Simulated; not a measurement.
System: W.

The calculation's input:

```
crystal:
  lattice:
    - [2.03, -2.03, 0.0]
    - [2.03, 0.0, -2.03]
    - [8.12, 8.12, 8.12]
  atoms:
    - { symbol: W, position: [0.6666666667, 0.6666666667, 0.1666666667] }
    - { symbol: W, position: [0.0, 0.0, 0.0] }
    - { symbol: W, position: [0.3333333333, 0.3333333333, 0.3333333333] }
    - { symbol: W, position: [0.6666666667, 0.6666666667, 0.6666666667] }
    - { symbol: W, position: [0.0, 0.0, 0.5] }
    - { symbol: W, position: [0.3333333333, 0.3333333333, 0.8333333333] }
basis:
  ecutwfc: 500
kpoints:
  mp_grid: { grid: [19, 19, 4] }
hamiltonian:
  xc: r2scan
scf:
  occupations: { method: gaussian, width: 0.15 }
output:
  forces: true
  stress: true
  eigenvalues: true
  write_density: true
  write_potential: true
  elf: true
  volumetric_format: npy
```

Run with:

```sh
dft run input.yaml --threads 2 --pin off --max-ram 5120MiB --backend cpu --events-out ev --progress --plain --runs-dir out
```

Space group Fm-3m; computed pressure about −9 GPa in this cell.

These are results of DFT r2SCAN, scalar-relativistic, plane waves, PAW, not measurements.

**What can the converged valence pseudo-density and electron localisation function tell about the bonding?**

W–W (2.87 Å): ρ is about 0.34 e/Å³ halfway; the ELF is about 0.35 at the midpoint.

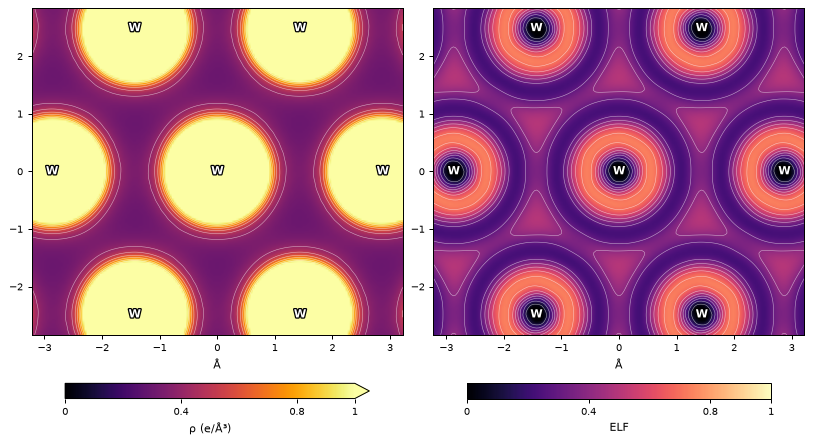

Computed valence pseudo-density and electron localisation function on the (001) plane of the calculation cell, in this order. 

Timing: the r2SCAN single point behind this (6 atoms in its input) took 46 s on 2 threads of Arm Neoverse V2, with a peak memory of 1 GiB. The host was shared, so the time is rough. The program was a development build.
